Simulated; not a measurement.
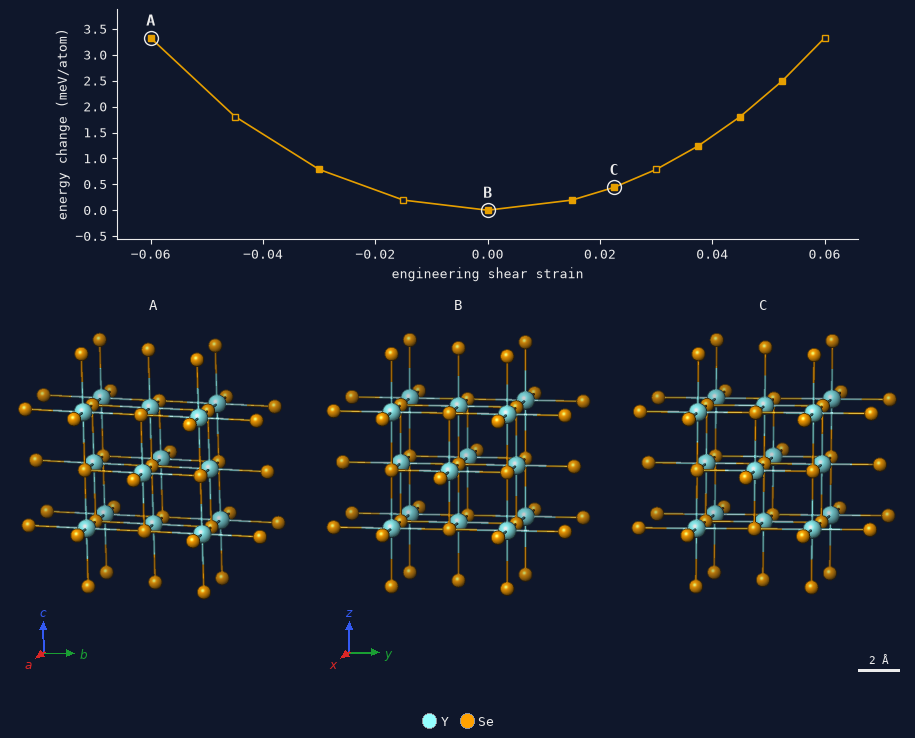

A scan of a crystal of YSe (Fm-3m): the cell is strained in shear in the yz plane, with the atoms kept at their fractional coordinates. x, y and z are the Cartesian axes of the input. The lettered frames are marked on the plot. Hollow markers are points alike by symmetry, not computed again. The picture is a ball-and-stick view of the conventional cell (4 times the calculation's cell), seen along the a axis, with a slight tilt. Lengths and directions refer to the drawn axes.

These are results of DFT LDA, scalar-relativistic, plane waves, PAW, not measurements. (plane-wave cutoff 420 eV; k-point mesh 14 × 14 × 14; occupations gaussian; smearing width 0.15 eV; no spin polarisation). Energies (free energies at the smearing named) are counted from the cell as listed in its source, which wasn't relaxed.

What does the scan show?

Of the computed points the lowest is at the strain 0.00, 0.00 meV/atom. At the ends of the scan the energy is 3.33 meV/atom (−0.06) and 3.33 meV/atom (0.06). The unrelaxed reference is under a pressure of −4.7 GPa. The distortion takes the space group from Fm-3m to Immm. At the strain −0.06 the cell of the drawing goes b 5.750 → 5.753 Å, c 5.750 → 5.753 Å, α 90.0° → 93.4°.

Time and hardware: 8 of the runs behind this (LDA single point; inputs of 2 atoms) took 3.1 to 12 s of wall time each (median 12 s), on one thread (processor not recorded). The program was a development build.
